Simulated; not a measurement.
The calculation's input:

```
crystal:
  lattice:
    - [1.6803268679, 0.9701371695, 8.713405462]
    - [-1.6803268679, 0.9701371695, 8.713405462]
    - [0.0, -1.940274339, 8.713405462]
  atoms:
    - { symbol: Zn, position: [0.218382, 0.218382, 0.218382] }
    - { symbol: In, position: [0.002768, 0.002768, 0.002768] }
    - { symbol: Ga, position: [0.787034, 0.787034, 0.787034] }
    - { symbol: O, position: [0.295143, 0.295143, 0.295143] }
    - { symbol: O, position: [0.711358, 0.711358, 0.711358] }
    - { symbol: O, position: [0.121717, 0.121717, 0.121717] }
    - { symbol: O, position: [0.863599, 0.863599, 0.863599] }
kpoints:
  mp_grid: { grid: [8, 8, 8] }
hamiltonian:
  xc: pbe
scf:
  occupations: { method: fermi_dirac, width: 0.02 }
relax:
  f_tol: 0.005
  cell: {}
output:
  write_density: true
  write_potential: true
  elf: true
  volumetric_format: npy
```

Launched as:

```sh
dft run input.yaml --threads 4 --pin off --max-ram 5529MiB --backend cpu --events-out ev --progress --plain --runs-dir out
```

Below, planes, directions and counts refer to the conventional cell (a = 3.36 Å, b = 3.36 Å, c = 26.11 Å, α = 90.00°, β = 90.00°, γ = 120.00°).

The fields are those of the run's last geometry, not of the input's.

Space group R3m; a cell that goes back to a database of computed crystals (as listed there, or changed since), not necessarily the ambient phase; started from the database structure prototype, which need not be the ambient phase.

These are results of an electronic-structure code, DFT, PBE, plane waves, PAW, not measurements.

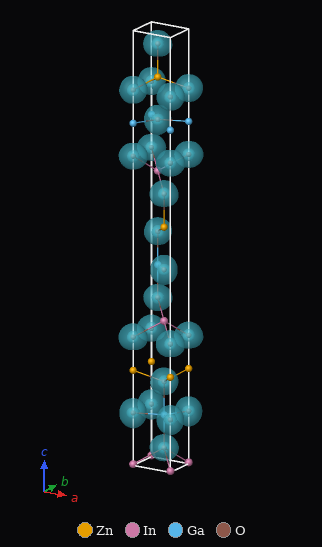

ZnInGaO₄. Isosurface of the electron localisation function at 0.7 (cyan), seen slightly off an axis. Only the valence region is drawn (cores and ρ < 0.01 e/Å³ removed). Sticks mark near contacts.

**What do the ELF domains correspond to?**

The ELF exceeds this value in twelve regions wrapped around O (the valence shell of each), counted in one cell of 21 atoms. Regions shared between cells count once. Along the contacts the grid gives the following. Ga–O (1.94 Å): the ELF peaks at about 0.85 in the valence shell of O, 0.6 Å from its nucleus, and is about 0.35 at the midpoint. Zn–O (2.00 Å): the ELF peaks at about 0.85 in the valence shell of O, 0.6 Å from its nucleus, and is about 0.25 at the midpoint (no localised pair shows between them).

Run time: the PBE relaxation behind this (7 atoms in its input) took 39 s of wall time on 4 threads of Intel Xeon Platinum 8488C (Sapphire Rapids), with a peak memory of 0.61 GiB. The host was shared, and the program was a development build.
